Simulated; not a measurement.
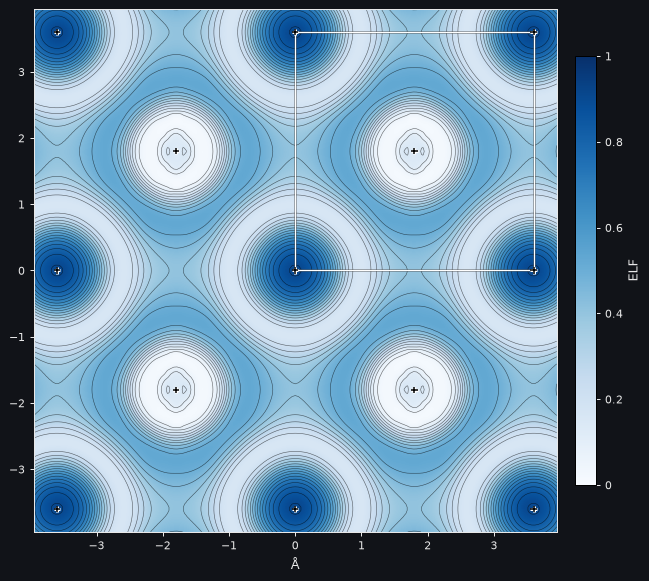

The electron localisation function on a plane through atoms (crosses mark nuclei in the plane).

All numbers below come from DFT PBE, scalar-relativistic, plane waves, PAW.

Candidates:
A. GeSe2, a = 6.04 Å, b = 6.04 Å, c = 9.70 Å, α = 90.00°, β = 90.00°, γ = 90.00°. Space group I-42d; a cell that goes back to a database of computed crystals (as listed there, or changed since), not necessarily the ambient phase.
B. Ag, a = 2.93 Å, b = 4.79 Å, c = 2.93 Å, α = 90.00°, β = 120.00°, γ = 90.00°. Space group P2₁/m; changed on purpose from its base cell (atom 1 (Ag) moved by (-0.300, -0.300) A along x and y); not relaxed (largest force 0.5 eV/Å).
C. Mn3Al, a = 3.60 Å, b = 3.60 Å, c = 7.19 Å, α = 90.00°, β = 90.00°, γ = 90.00°. Space group I4/mmm; a cell that goes back to a database of computed crystals (as listed there, or changed since), not necessarily the ambient phase; computed pressure about 7 GPa in this cell; spin-polarised.

Which system is this?

Candidate C: Mn3Al on the (001) plane of the conventional cell, which holds Mn and Al. Mn–Al (2.54 Å): the ELF is about 0.35 at the midpoint.

Wall times: PBE single point (2 runs, 2 to 4 atoms), 46 s to 2 min each; PBE cell relaxation (6 atoms), 2 min. They ran on one thread of Intel Xeon Platinum 8259CL (Skylake/Cascade Lake). The times give a sense of scale, and aren't a controlled comparison. The hosts were shared, so the times are rough. The program was a development build.
